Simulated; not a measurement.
Al6SbP5, space group Cm (No. 8), a = 6.880 Å, b = 11.924 Å, c = 6.881 Å, α = 90.00°, β = 109.37°, γ = 90.00°

```json
{"site": "Al1", "Wyckoff": "2a", "x": "0.2652", "y": "0.5000", "z": "0.3660"}
{"site": "Al2", "Wyckoff": "4b", "x": "0.8012", "y": "0.6812", "z": "0.3678"}
{"site": "Al3", "Wyckoff": "4b", "x": "0.2916", "y": "0.6660", "z": "0.8737"}
{"site": "Al4", "Wyckoff": "2a", "x": "0.7991", "y": "0.5000", "z": "0.9013"}
{"site": "P1", "Wyckoff": "4b", "x": "0.6664", "y": "0.6705", "z": "0.9998"}
{"site": "P2", "Wyckoff": "2a", "x": "0.1668", "y": "0.5000", "z": "0.9991"}
{"site": "P3", "Wyckoff": "4b", "x": "0.1666", "y": "0.3346", "z": "0.5012"}
{"site": "Sb", "Wyckoff": "2a", "x": "0.6671", "y": "0.5000", "z": "0.4988"}
```

Source: coordinates from a relaxation with DFT PBE, scalar-relativistic, plane waves, PAW.

Describe the coordination of Al2 (4b).

Answer. AlP3Sb: a slightly distorted tetrahedron (coordination number 4, S = 0.12; next best see-saw, S = 9.1). Bonds: 1 × Al–P 2.37 Å, 1 × Al–P 2.38 Å, 1 × Al–P 2.39 Å and 1 × Al–Sb 2.62 Å. The next neighbour, not counted, lies at 3.81 Å.

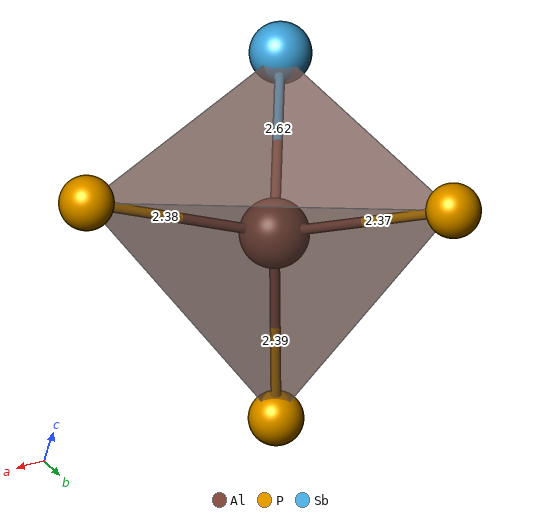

The polyhedron about Al2 (4b). Shape measures S are computed against regular polyhedra or, for capped shapes, the nearer of the equal-edge and equal-bond forms.

Run time: the PBE cell relaxation behind this (12 atoms in its input) took 2 min (wall time) on 2 threads of Arm Neoverse V2, with a peak memory of 0.74 GiB. Command: `dft run input.yaml --threads 2 --pin off --max-ram 5120MiB --backend cpu --events-out ev --progress --plain --runs-dir out`. The host was shared with other jobs. The program was a development build.
